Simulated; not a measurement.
# CdS: what the fields show

Input file:

```
crystal:
  lattice:
    - [0.0, 2.753244, 2.753244]
    - [2.753244, 0.0, 2.753244]
    - [2.753244, 2.753244, 0.0]
  atoms:
    - { symbol: Cd, position: [0.0, 0.0, 0.0] }
    - { symbol: S, position: [0.5, 0.5, 0.5] }
hamiltonian:
  xc: { exchange: pbesol, correlation: pbesol, exx: { coeff: 0.25 } }
  pseudopotentials: { kind: paw }
kpoints:
  mp_grid: { grid: [4, 4, 4] }
scf:
  occupations: { method: fermi_dirac, width: 0.05 }
output:
  forces: true
  stress: true
  eigenvalues: true
  write_density: true
  write_potential: true
  elf: true
  volumetric_format: npy
relax:
  f_tol: 0.01
  max_steps: 40
  cell: { stress_tol: 0.05 }
```

Below, planes, directions and counts refer to the conventional cell (a = 5.40 Å, b = 5.40 Å, c = 5.40 Å, α = 90.00°, β = 90.00°, γ = 90.00°).

The fields are those of the run's last geometry, not of the input's.

Space group Fm-3m; a cell that goes back to a database of computed crystals (as listed there, or changed since), not necessarily the ambient phase.

Computed with Kohn-Sham DFT of a periodic cell, PBEsol0, built-in PAW.

The density is the valence pseudo-density of a PAW calculation; it isn't the true density close to the nuclei.

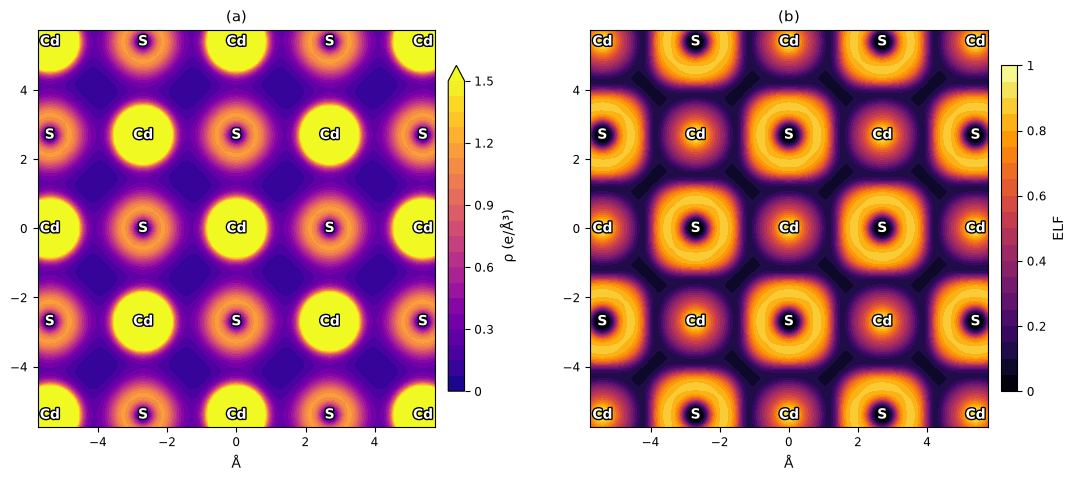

Figure 1. (a) valence charge density (pseudo); (b) ELF on the (100) plane of the conventional cell.

> What do the fields say about this system?

The plane passes through Cd and S nuclei.
Cd–S (2.70 Å): ρ is about 0.3 e/Å³ halfway; the ELF peaks at about 0.85 in the valence shell of S, 0.8 Å from its nucleus, and drops to about 0.10 between the two atoms.
Between the atoms the lowest density in this plane is 0.08 e/Å³.
The features right at Cd lie inside the PAW spheres, where the map follows smoothed inner orbitals and isn't to be read closely.

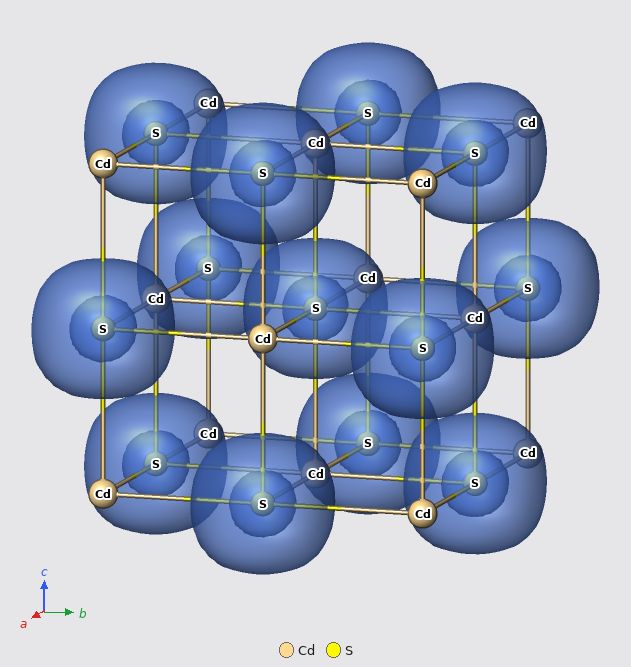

Figure 2. Isosurface of the electron localisation function at 0.7 (blue), seen slightly off an axis. Only the valence region is drawn (cores and ρ < 0.01 e/Å³ removed). Sticks mark near contacts.

> Describe the localisation domains.

The surface consists of four regions wrapped around S (the valence shell of each), counted in one cell of 8 atoms. Regions shared between cells count once.

> Metal or insulator at this level of theory?

It is gapped, with a Kohn–Sham gap of 1.8 eV at the computed k-points (the band edges may lie off the mesh, which would make the gap smaller).

The PBEsol0 cell relaxation behind this (2 atoms in its input) took 25 s (wall time) on one NVIDIA H100 GPU, with 2 threads of AMD EPYC 7R13 (Zen 3). The host was shared, and the program was a development build.
